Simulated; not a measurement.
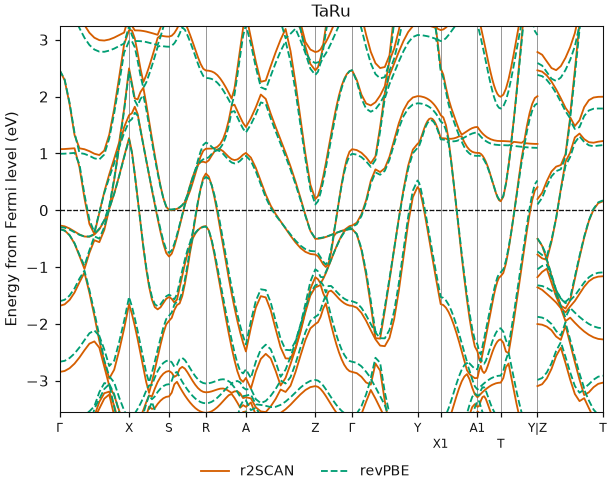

Band structures of TaRu, space group Cmmm (No. 65), 2 atoms in the primitive cell (a = 2.87 Å, b = 2.87 Å, c = 4.16 Å, α = 90.00°, β = 90.00°, γ = 109.53°), by two methods on the same cell. Each is counted from its own Fermi level.

How do the methods compare?

Both give a metal. Levels within 1 eV of the Fermi level in either run differ by 0.04 eV on average and by 0.12 eV at most (between Γ and Y). Filled levels 1 to 5 eV under it lie 0.17 eV deeper on average in r2SCAN than in revPBE.

Settings. r2SCAN: built-in PAW, no spin polarisation, no spin-orbit coupling, 10×10×7 k mesh, 500 eV cutoff, Fermi-Dirac smearing of 0.05 eV. revPBE: built-in PAW, no spin polarisation, no spin-orbit coupling, 10×10×7 k mesh, 420 eV cutoff, Fermi-Dirac smearing of 0.05 eV.

In reduced coordinates of the cell that was run, X is (0.375, 0.375, 0), S is (0, 0.5, 0), R is (0, 0.5, 0.5), A is (0.375, 0.375, 0.5), Z is (0, 0, 0.5), Y is (−0.5, 0.5, 0), X1 is (−0.375, 0.625, 0), A1 is (−0.375, 0.625, 0.5) and T is (−0.5, 0.5, 0.5). Bands are joined in order of energy. The cell is at 2 GPa in revPBE and −5 GPa in r2SCAN. Spin-orbit coupling is left out, which matters for Ta. The PAW data sets were made with another functional. The cell comes from a database of computed structures, and whether it is the stable form of this composition wasn't checked.

Wall time of the runs with 2 atoms in the input: revPBE band structure, 3.7 s; r2SCAN band structure, 10 s. They ran on 2 threads of Arm Neoverse V1. Launch command: `dft run input.yaml --threads 2 --pin off --max-ram 5632MiB --backend cpu --events-out ev --progress --plain --runs-dir out`. Each time covers all that its run computed. The hosts were shared, so the times are rough. The program was a development build.
